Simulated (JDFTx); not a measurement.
Wannier calculation, with input and output: BN

BN (F-43m, 2 atoms in the cell), computed with Kohn-Sham DFT of a periodic cell, PBE, PseudoDojo-SR-PBE-0.5-standard, no spin polarisation (JDFTx 1.7.0 (patched build)).

The structure derives from a Materials Project entry.

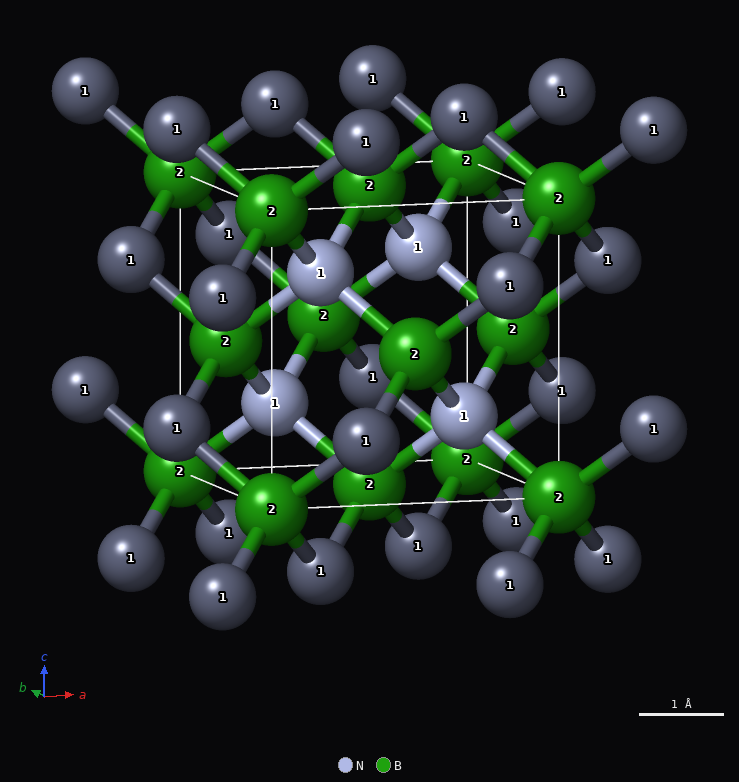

**Figure 1.** The structure (ball-and-stick view of the cell 4 times as large as that of the calculation, set on its symmetry axes, seen slightly off an axis; neighbours outside the cell are drawn fainter; atoms are numbered from 1 in the order of the input).

## Summary

```csv
quantity,value
outcome,converged
space group (tolerance 0.01 Å),F-43m (216)
hardware,"1 thread of Intel Xeon (Sapphire Rapids), 16 GiB of memory available, shared host"
wall time,0.76 s
peak memory,0.05 GiB
```

Points of doubt noted for this run: coarse mesh; may be a local minimum. The k-point mesh may be coarse for a cell of this size, so the results may not be converged.

## Input file
```
lattice \
    0.0000000000     1.8130010000     1.8130010000 \
    1.8130010000     0.0000000000     1.8130010000 \
    1.8130010000     1.8130010000     0.0000000000
latt-scale 1.889726124626 1.889726124626 1.889726124626
coords-type Lattice
ion N      0.2500000000     0.2500000000     0.2500000000 1
ion B      0.0000000000     0.0000000000     0.0000000000 1

ion-species pseudo/N.upf
ion-species pseudo/B.upf
elec-cutoff 42 336
elec-ex-corr gga-PBE
kpoint-folding 5 5 5
elec-smearing Fermi 0.0018374661
elec-n-bands 9
forces-output-coords Cartesian

wannier-initial-state run.$VAR
wannier-dump-name wannier.$VAR
wannier localizationMeasure FiniteDifference bStart 0 saveWfnsRealSpace no
wannier-minimize nIterations 1000 energyDiffThreshold 1e-6
wannier-center Gaussian 0.3528 0.2972 0.3107 1.2
wannier-center Gaussian 0.0723 0.2686 0.3269 1.2
wannier-center Gaussian 0.2806 0.0823 0.2923 1.2
wannier-center Gaussian 0.3483 0.3230 0.0337 1.2
```

Launch command:
```bash
wannier -c 1 -i wannier.in -o wannier.out
```

## What the program printed
```
*************** JDFTx 1.7.0 (patched build) ***************

Input parsed successfully to the following command list (including defaults):
[... the input with its defaults ...]

---------- Setting up symmetries ----------

Found 48 point-group symmetries of the bravais lattice
Found 24 space-group symmetries with basis
Applied RMS atom displacement 0 bohrs to make symmetries exact.

---------- Initializing the Grid ----------
R =
[            0      3.42608      3.42608  ]
[      3.42608            0      3.42608  ]
[      3.42608      3.42608            0  ]
unit cell volume = 80.4305
G =
[  -0.916965   0.916965   0.916965  ]
[   0.916965  -0.916965   0.916965  ]
[   0.916965   0.916965  -0.916965  ]
Minimum fftbox size, Smin = [  40  40  40  ]
Chosen fftbox size, S = [  40  40  40  ]

---------- Initializing tighter grid for wavefunction operations ----------
R =
[            0      3.42608      3.42608  ]
[      3.42608            0      3.42608  ]
[      3.42608      3.42608            0  ]
unit cell volume = 80.4305
G =
[  -0.916965   0.916965   0.916965  ]
[   0.916965  -0.916965   0.916965  ]
[   0.916965   0.916965  -0.916965  ]
Minimum fftbox size, Smin = [  32  32  32  ]
Chosen fftbox size, S = [  32  32  32  ]

---------- Exchange Correlation functional ----------
Initalized PBE GGA exchange.
Initalized PBE GGA correlation.

---------- Setting up pseudopotentials ----------
Width of ionic core gaussian charges (only for fluid interactions / plotting) set to 0

Reading pseudopotential file 'pseudo/N.upf':
  'N' pseudopotential, 'PBE' functional
  Generated using ONCVPSP code by D. R. Hamann
  5 valence electrons, 2 orbitals, 4 projectors, 1001 radial grid points, with lMax = 1
    2S    l: 0   occupation:  2.0   eigenvalue: -0.682907
    2P    l: 1   occupation:  3.0   eigenvalue: -0.260548
  Core radius for overlap checks: 1.31 bohrs.

Reading pseudopotential file 'pseudo/B.upf':
  'B' pseudopotential, 'PBE' functional
  Generated using ONCVPSP code by D. R. Hamann
  3 valence electrons, 2 orbitals, 4 projectors, 1001 radial grid points, with lMax = 1
    2S    l: 0   occupation:  2.0   eigenvalue: -0.347027
    2P    l: 1   occupation:  1.0   eigenvalue: -0.132548
  Core radius for overlap checks: 1.18 bohrs.

Initialized 2 species with 2 total atoms.

Folded 1 k-points by 5x5x5 to 125 k-points.

---------- Setting up k-points, bands, fillings ----------
Adding inversion symmetry to k-mesh for non-inversion-symmetric unit cell.
Reduced to 10 k-points under symmetry.
Computing the number of bands and number of electrons
Reading initial fillings from 'run.fillings'.
nElectrons:   8.000000   nBands: 9   nStates: 10

----- Setting up reduced wavefunction bases (one per k-point) -----
average nbasis = 1043.496 , ideal nbasis = 1045.656

---------- Setting up ewald sum ----------
Optimum gaussian width for ewald sums = 1.556064 bohr.
Real space sum over 1331 unit cells with max indices [  5  5  5  ]
Reciprocal space sum over 2197 terms with max indices [  6  6  6  ]

---------- Allocating electronic variables ----------
Reading eigenvalues from 'run.eigenvals'.
Initializing wave functions:  reading from 'run.wfns'

----- Initializing Supercell corresponding to k-point mesh -----
Lattice vector linear combinations in supercell:
[   5   0   0  ]
[   0   5   0  ]
[   0   0   5  ]
Supercell lattice vectors:
[  0  17.1304  17.1304  ]
[  17.1304  0  17.1304  ]
[  17.1304  17.1304  0  ]

---------- Initializing Wannier Function solver ----------

---------- Initializing supercell grid for Wannier functions ----------
Setting up finite difference formula on k-mesh ... found a 8 neighbour formula.
nbasis = 1639 for k = [   0.000   0.000   0.000  ]

Computing initial overlaps ... done.
WannierMinimize: Iter:   0  Omega:  1.258971528347452e+01  |grad|_K:  5.900e-01
WannierMinimize: Iter:   1  Omega:  1.230258647201821e+01  |grad|_K:  3.969e-01  alpha:  1.000e+00  linmin: -9.654e-01
WannierMinimize: Iter:   2  Omega:  1.203563056497084e+01  |grad|_K:  2.056e-01  alpha:  1.000e+00  linmin:  2.634e-01
WannierMinimize: Iter:   3  Omega:  1.201255917306366e+01  |grad|_K:  9.415e-02  alpha:  4.689e-01  linmin: -1.150e-06
WannierMinimize: Iter:   4  Omega:  1.200624074055147e+01  |grad|_K:  5.228e-02  alpha:  1.000e+00  linmin: -2.928e-01
WannierMinimize: Iter:   5  Omega:  1.200233481283427e+01  |grad|_K:  4.818e-02  alpha:  1.000e+00  linmin: -5.130e-01
WannierMinimize: Iter:   6  Omega:  1.199277226037889e+01  |grad|_K:  7.767e-02  alpha:  1.000e+00  linmin: -2.379e-01
WannierMinimize: Iter:   7  Omega:  1.197005635502889e+01  |grad|_K:  1.600e-01  alpha:  1.000e+00  linmin: -1.233e-01
WannierMinimize: Iter:   8  Omega:  1.187866375155674e+01  |grad|_K:  4.097e-01  alpha:  1.000e+00  linmin: -4.194e-02
WannierMinimize: Iter:   9  Omega:  1.181065895591852e+01  |grad|_K:  6.017e-01  alpha:  2.706e-01  linmin: -8.324e-03
[... 31 further cycles ...]
WannierMinimize: Iter:  41  Omega:  9.442154135260704e+00  |grad|_K:  3.761e-03  alpha:  1.000e+00  linmin: -3.195e-01
WannierMinimize: Iter:  42  Omega:  9.442138808468396e+00  |grad|_K:  2.810e-03  alpha:  1.000e+00  linmin: -1.300e-01
WannierMinimize: Iter:  43  Omega:  9.442130700619565e+00  |grad|_K:  2.278e-03  alpha:  1.000e+00  linmin: -3.497e-01
WannierMinimize: Iter:  44  Omega:  9.442124942544357e+00  |grad|_K:  2.717e-03  alpha:  1.000e+00  linmin:  1.468e-01
WannierMinimize: Iter:  45  Omega:  9.442121108180491e+00  |grad|_K:  1.415e-03  alpha:  1.000e+00  linmin: -1.659e-01
WannierMinimize: Iter:  46  Omega:  9.442119394542752e+00  |grad|_K:  1.280e-03  alpha:  1.000e+00  linmin: -5.421e-01
WannierMinimize: Iter:  47  Omega:  9.442115122125818e+00  |grad|_K:  1.582e-03  alpha:  1.000e+00  linmin: -3.851e-02
WannierMinimize: Iter:  48  Omega:  9.442113767643814e+00  |grad|_K:  1.095e-03  alpha:  4.233e-01  linmin: -1.127e-09
WannierMinimize: Iter:  49  Omega:  9.442113028934239e+00  |grad|_K:  5.673e-04  alpha:  1.000e+00  linmin: -3.460e-01
WannierMinimize: Iter:  50  Omega:  9.442112620379064e+00  |grad|_K:  3.981e-04  alpha:  1.000e+00  linmin: -1.455e-01
WannierMinimize: Converged (|Delta Omega|<1.000000e-06 for 2 iters).

Optimum spread:
	Omega:  9.442112620379064e+00
	OmegaI: 8.110728171362858e+00

Centers in lattice coords:
	[ 0.507647 0.164094 0.164132 ] spread: 2.3604 bohr^2
	[ 0.164112 0.16411 0.507637 ] spread: 2.3607 bohr^2
	[ 0.164105 0.164148 0.164099 ] spread: 2.3605 bohr^2
	[ 0.164139 0.507648 0.164131 ] spread: 2.36052 bohr^2
Dumping 'wannier.mlwfH' ... done. Relative discarded imaginary part: 5.893424e-09
Done!
```
